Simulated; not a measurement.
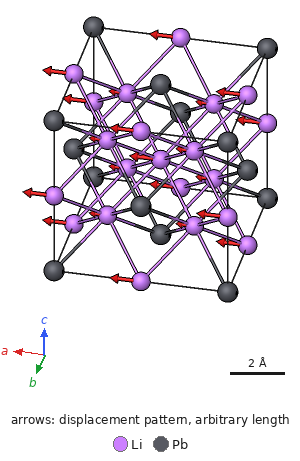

The lowest optical mode of a crystal of Li3Pb, space group Fm-3m (No. 225), at the zone centre. Displacements are drawn as red arrows; their common scale and sign are arbitrary. A ball-and-stick model of the conventional cell (4 times the calculation's cell), seen from a free direction. Lengths and directions refer to the drawn axes.

Theory: DFT PBEsol, scalar-relativistic, plane waves, PAW.

Input file:
```yaml
crystal:
  lattice:
    - [0.0, 3.3127433103, 3.3127433103]
    - [3.3127433103, 0.0, 3.3127433103]
    - [3.3127433103, 3.3127433103, 0.0]
  atoms:
    - { symbol: Li, position: [0.5, 0.5, 0.5] }
    - { symbol: Li, position: [0.25, 0.25, 0.25] }
    - { symbol: Li, position: [0.75, 0.75, 0.75] }
    - { symbol: Pb, position: [0.0, 0.0, 0.0] }
basis:
  ecutwfc: 420
kpoints:
  mp_grid: { grid: [12, 12, 12] }
hamiltonian:
  xc: pbesol
scf:
  occupations: { method: fermi_dirac, width: 0.15 }
output:
  eigenvalues: true
phonons:
  method: dfpt
  eigenvectors: true
```

Run as
```bash
dft run input.yaml --threads 1 --pin off --max-ram 3072MiB --backend cpu --events-out ev --progress --plain --runs-dir out
```

The frequencies depend somewhat on the k-mesh and the smearing.

Question: Is this crystal at a minimum with respect to the drawn distortion?

Answer: Yes: this softest mode has a real frequency, and so have all others here. That speaks for this wave vector alone: the rest of the zone wasn't checked in this run. This is the T₁u mode (triply degenerate; one member of the set is drawn) at 198 cm⁻¹, the lowest optical level, infrared-active by symmetry. The Li (4b) and Li (8c) sublattices move against the Pb sublattice, along a; the kinetic energy is shared as Li 92 %, Pb 8 %. The crystal is a metal, so free carriers screen the infrared response.

Run time: a run of the PBEsol phonon calculation behind this needed 60 s on one thread of Arm Neoverse V2, with a peak memory of 0.87 GiB. The host was shared, so the time is rough. The program was a development build.
